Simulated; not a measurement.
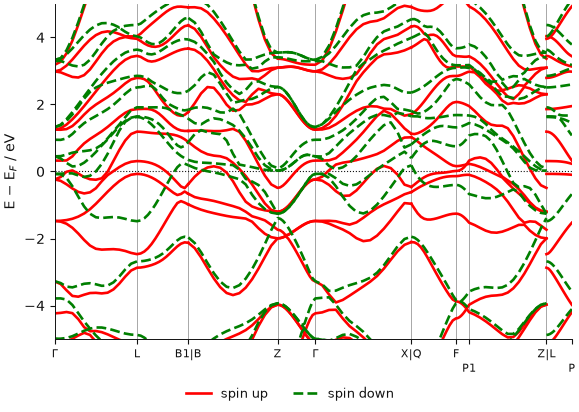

Describe the figure.

Band structure of CrWN2, space group R3m (No. 160), 4 atoms in the primitive cell (a = 2.857 Å, c = 15.989 Å (hexagonal axes)). PBEsol, built-in PAW, collinear spin, ferromagnetic start, no spin-orbit coupling, 11×11×11 k mesh, 420 eV cutoff, Fermi-Dirac smearing of 0.05 eV. Energies are counted from the Fermi level.

A metal: bands cross the Fermi level along this path. At Γ the nearest levels lie 0.07 eV below and 0.33 eV above the Fermi level.

The run ends ferromagnetic, with 1.53 μB a cell. Spin-orbit coupling is left out, which matters for W. The magnetic state is the one that this start led to; another may lie lower. The PAW data sets were made with another functional. The cell is at −9 GPa in this functional. The cell comes from a database of computed structures, and whether it is the stable form of this composition wasn't checked. Bands are joined in order of energy, so crossings between the computed points show as kinks or gaps. In reduced coordinates of the cell that was run, L is (0.5, 0, 0), B1 is (0.5, 0.183, −0.183), B is (0.817, 0.5, 0.183), Z is (0.5, 0.5, 0.5), X is (0.341, 0, −0.341), Q is (0.659, 0.341, 0), F is (0.5, 0.5, 0), P1 is (0.659, 0.659, 0.183) and P is (0.817, 0.341, 0.341).

Timing: a run of the PBEsol band structure behind this (4 atoms in its input) took 69 s of wall time on one thread of Intel Xeon at 2.3 GHz, with a peak memory of 0.63 GiB. Launch command: `dft run input.yaml --threads 1 --pin off --max-ram 3584MiB --backend cpu --events-out ev --progress --plain --runs-dir out`. The host was shared with other jobs. The program was a development build.
